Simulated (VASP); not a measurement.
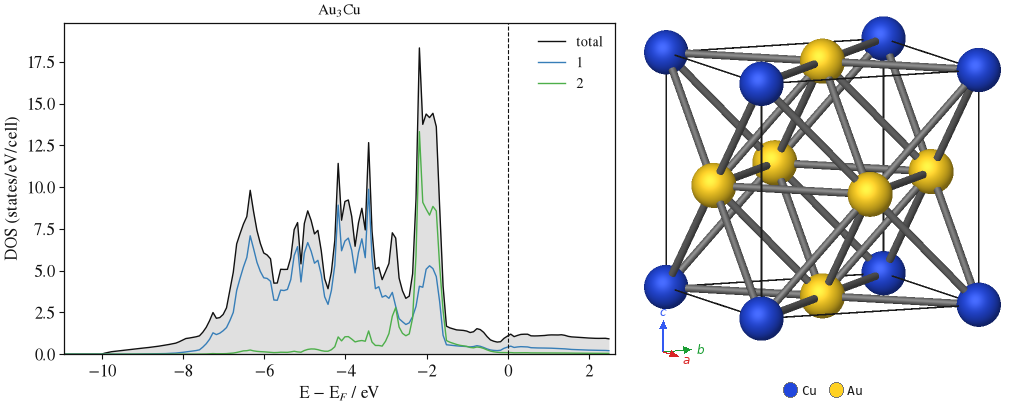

Density of states, beside the structure. Energies are counted from the Fermi level. The partial curves are projected inside the PAW spheres; the rest of the total lies in parts that aren't drawn and between the spheres.

The material is Au₃Cu, space group Pm-3m, 4 atoms in the cell; cubic a = 3.980 Å.

Level of theory: PBE, VASP PAW PBE potentials, release 64 (Cu, Au), no spin polarisation, no spin-orbit coupling, 9×9×9 k mesh in the self-consistent step, 520 eV cutoff, Fermi-Dirac smearing of 0.05 eV; code VASP 6.6.1.

Question: Assign each number in the legend. The candidates: Au d, Cu d.

Answer: 1 is Au d; 2 is Cu d.

Question: Metal or insulator, and how many states lie at the Fermi level?

Answer: It is a metal. The density of states at the Fermi level is about 1 per eV and cell (mean within 0.25 eV), or 0.26 per atom.

The density of states was taken on a 14×14×14 mesh with the tetrahedron method. Spin-orbit coupling is left out, which matters for Au.

The VASP run behind this (4 atoms in its input) took 1.9 min of wall time on one MPI rank of Intel Xeon Platinum 8488C (Sapphire Rapids). Launch command: `mpirun -np 1 vasp_std > vasp.out`. The host was shared, so the time is rough.
